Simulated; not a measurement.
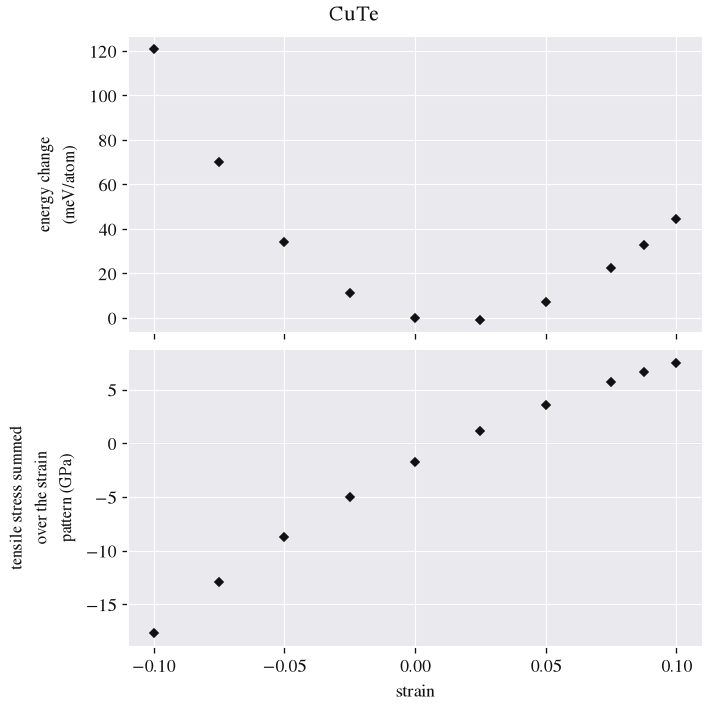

The plot gives the computed energy change and tensile stress summed over the strain pattern against strain for CuTe, space group Pmmn (No. 59).

Structure:
```xyz
4
Lattice="3.1000 0.0000 0.0000 0.0000 4.0200 0.0000 0.0000 0.0000 6.8600" Properties=species:S:1:pos:R:3 pbc="T T T"
Cu    0.0000    2.0100    3.0801
Cu    1.5500    0.0000    3.7799
Te    0.0000    0.0000    1.5298
Te    1.5500    2.0100    5.3302
```

Method: homogeneous strain of a crystal along one Voigt pattern with engineering shear, fractional coordinates fixed, by plane-wave density functional theory with PAW datasets, free energies less that of the undisturbed cell; scalar-relativistic. Level: PBEsol, no spin polarisation.

| setting | value |
| --- | --- |
| wave cutoff | 420 eV |
| k mesh | 16×12×8 |
| occupations | Gaussian |
| smearing width | 0.15 eV |
| k shift | (0, 0, 0) (mesh steps) |
| start | as given |
| strain pattern | (0, 0, 1, 0, 0, 0) (xx yy zz yz xz xy with engineering shear) |

Tabulate the plotted points.

```tsv
strain	energy change (meV/atom)	tensile stress summed over the strain pattern (GPa)
-0.1000	121	-17.7
-0.0750	70	-12.9
-0.0500	34	-8.7
-0.0250	11	-5.0
0.0000	0	-1.7
0.0250	-1	1.1
0.0500	7	3.6
0.0750	23	5.7
0.0875	33	6.6
0.1000	45	7.5
```

Keep in mind: reference crystal is not relaxed.

Cost: 9 of the runs behind this (PBEsol single point; inputs of 4 atoms) needed 51 to 86 s of wall time each (median 59 s), on one thread of Arm Neoverse V2. Launch command: `dft run input.yaml --threads 1 --pin off --max-ram 2560MiB --backend cpu --events-out ev --progress --plain --runs-dir out`. The hosts were shared, so the times are rough. The program was a development build.
